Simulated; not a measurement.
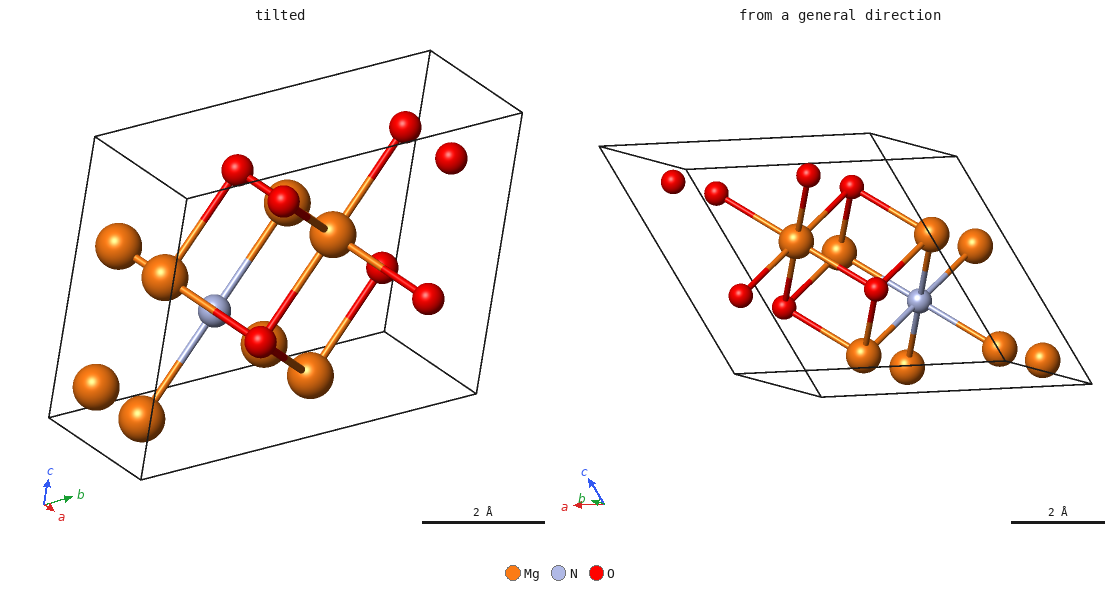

The crystal in a ball-and-stick representation, seen slightly off an axis and from a general direction. The wireframe shows the supercell. The host is MgO, in a cell of 16 sites, and the cell is neutral.

Question: Which point defect does the cell hold?

Answer: Nitrogen on an oxygen site (a substitutional impurity). It is bonded to six Mg in an octahedral arrangement at about 2.1 Å.

The calculation used DFT PBE, scalar-relativistic, plane waves, PAW, with wavefunction cutoff 420 eV, 2×2×2 k-mesh, Gaussian smearing of 0.01 eV, collinear spins.

Question: Does the defective cell carry a moment?

Answer: Yes, a net moment of 1.0 μB per cell in this solution.

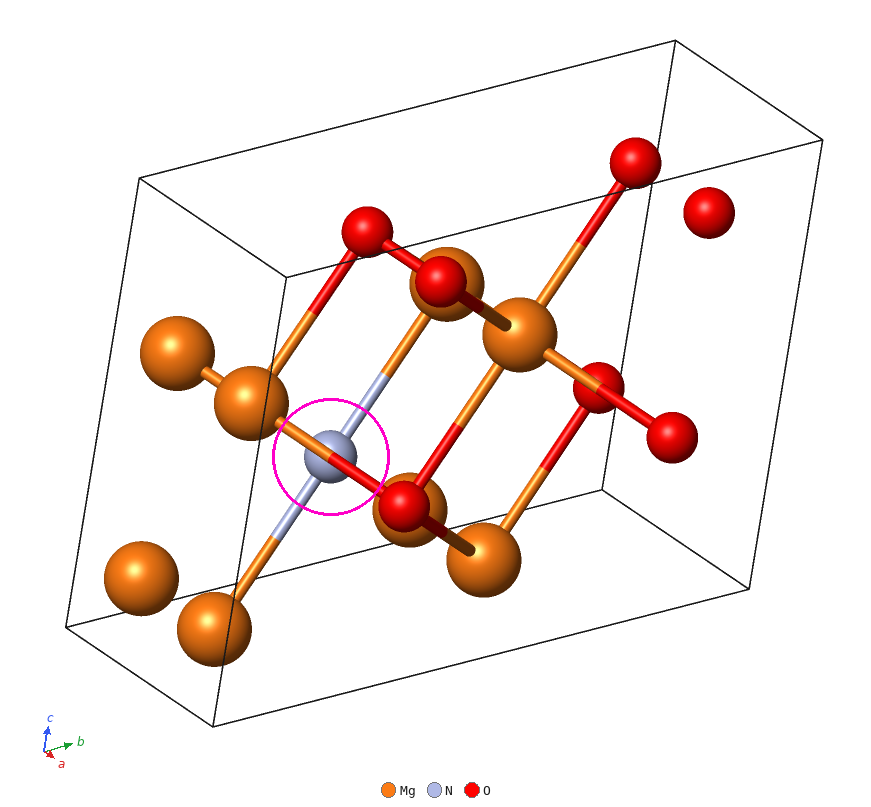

The same cell with a ring at the defect's site.

The atoms were relaxed in the host's cell with DFT PBE, scalar-relativistic, plane waves, PAW.

Cost: the PBE relaxation behind this (16 atoms in its input) needed 26 s on 4 threads of Intel Xeon at 2.5 GHz (Skylake/Cascade Lake), with a peak memory of 0.55 GiB. The machine was shared, and the program was a development build.
